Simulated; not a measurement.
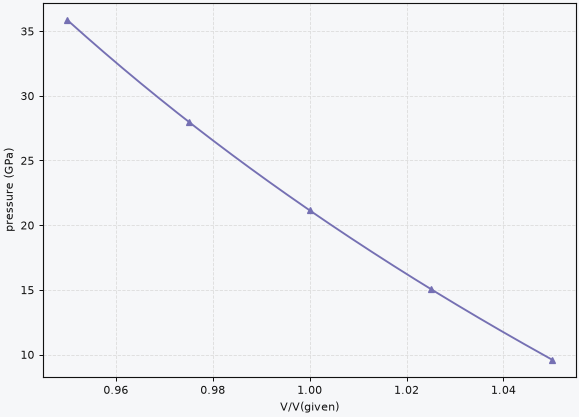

How it was computed, with an electronic-structure code: periodic Kohn-Sham DFT of a crystal at fixed atoms, scaled to the stated factor times the given cell; pressure positive in compression. Level: PBE.

```tsv
setting	value
method	frozen-core PAW
relativity	scalar
k mesh	11×11×11
occupations	Fermi–Dirac
smearing width	0.03 eV
wave cutoff	420 eV
PAW set	soft_2
```

Cell as given: a = 3.230 Å, b = 3.230 Å, c = 3.230 Å, α = 90.00°, β = 90.00°, γ = 90.00°; 2 atoms.

Pressure against V/V(given) for HfPt, space group Pm-3m (No. 221).

V(given) is 16.85 Å³/atom.

The pressure falls from 35.8 GPa at V/V(given) 0.950 to 9.6 GPa at 1.050.

Keep in mind: no spin-orbit coupling on heavy atoms; the volumes run don't bracket the minimum of the energy, so any equilibrium value is extrapolated.

Timing: 5 timed runs behind this (inputs of 2 atoms) took 3.2 to 12 s of wall time each (median 3.5 s), on one thread of Intel Xeon 6975P-C (Granite Rapids). The hosts were shared, so the times are rough. The program was a development build.
